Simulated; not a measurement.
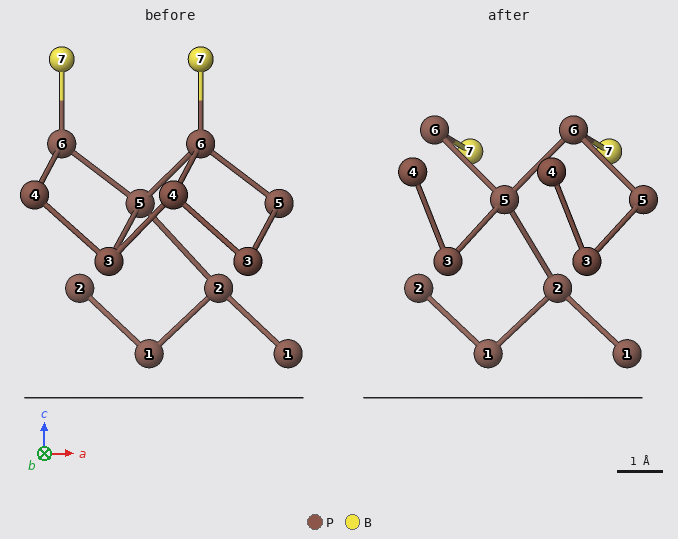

The structure of a slab of composition BP6 (cut from the Cmce phase) before (left) and after (right) a constrained relaxation, at one scale.

Style: ball-and-stick. Shown: the 2 × 1 repeat of the cell, outlined in the plane, without the vacuum, along the b axis.

Case: B put at a top P site. The slab is the (0 0 1) face of P with B on it. 3 atoms are held fixed.

Theory: DFT PBEsol, scalar-relativistic, plane waves, PAW. (plane-wave cutoff 420 eV; k-point mesh 9 × 6 × 1; occupations gaussian; smearing width 0.1 eV; no spin polarisation; dipole correction; atoms relaxed in a fixed cell; force threshold 0.03 eV/Å; at most 70 steps)

### What changed between the two?

The run was cut off at its time limit before the relaxation converged, so the last structure is only a point on the way. After 34 accepted moves (36 points after the start) the energy has fallen by 3.042 eV per cell of the calculation. Largest force component left free by the constraints: 1 eV/Å at the start, 0.073 eV/Å at the end. The line search rejected the trial steps at points 24, 33 of the run, counted from 0. B7 moves most: 3.08 Å at 47° to the normal (−c side). By element the largest moves are B 3.08 Å, P 1.21 Å. The lattice vectors keep their values. Near-neighbour distances that change, for instance: P4–B7 4.704 → 1.874 Å, P4–B7 (another image) 4.702 → 1.920 Å, P3–P4 2.275 → 3.451 Å, P5–B7 3.732 → 2.566 Å. New near contacts form: P4–B7 (4.70 → 1.87 Å), P4–B7 (4.70 → 1.92 Å). Among the angles between lasting bonds that change: P5–P6–B7 127.2° → 74.1°, P5–P6–B7 127.2° → 85.3°, P3–P5–P6 92.4° → 128.9°.

Limits of the set-up: the periodic images lie only 3.3 Å apart, so the values are limited by the cell's size.

Run time: the PBEsol relaxation behind this (7 atoms in its input) was stopped at its time limit after 16 min of wall time on one thread of Intel Xeon Platinum 8488C (Sapphire Rapids), with a peak memory of 0.7 GiB. Command: `dft run input.yaml --threads 1 --pin off --max-ram 2560MiB --backend cpu --events-out ev --progress --plain --runs-dir out`. The host was shared, so the time is rough. The program was a development build.
